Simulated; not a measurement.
A structure file:

```
CELL_PARAMETERS angstrom
4.38449 0.00000 0.00000
0.00000 4.38449 0.00000
0.00000 0.00000 6.02000
ATOMIC_POSITIONS crystal
Sn 0.00000 0.00000 0.00000
Se 0.00000 0.00000 0.50000
Sn 0.50000 0.50000 0.50000
Se 0.50000 0.50000 0.00000
```

Summarise the structure in words.

The solid is SnSe. Space group: I4/mmm (No. 139). Lattice: body-centred tetragonal. The cell has 4 atoms, namely 2 Sn, 2 Se. Sn is linked to six Se in an octahedral arrangement at 3.01 to 3.10 Å. Each Se atom is coordinated by six Sn in an octahedral arrangement at 3.01 to 3.10 Å. The bonds build a three-dimensional framework.

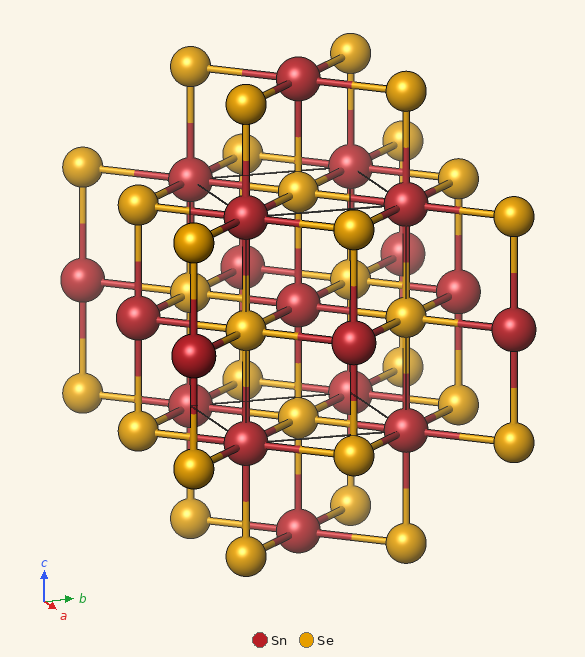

The image is a ball-and-stick drawing of a crystal, viewed slightly off an axis. The parallelepiped is the conventional unit cell. The bonded neighbours beyond the faces are included.

The cell started as a structure as deposited in the Crystallography Open Database. The cell was then strained or its atoms displaced on purpose. It was the input of a calculation with the program.

At this level of theory the cell isn't at rest (stretched, at -5 GPa), so its distances can differ from those at equilibrium, the more so the softer the solid.

Run time: the run behind this (2 atoms in its input) took 16 s on one thread of Intel Xeon Platinum 8488C (Sapphire Rapids), with a peak memory of 0.48 GiB. Launch command: `dft run input.yaml --threads 1 --pin off --max-ram 3072MiB --backend cpu --events-out ev --progress --plain --runs-dir out`. The host was shared, so the time is rough. The program was a development build.
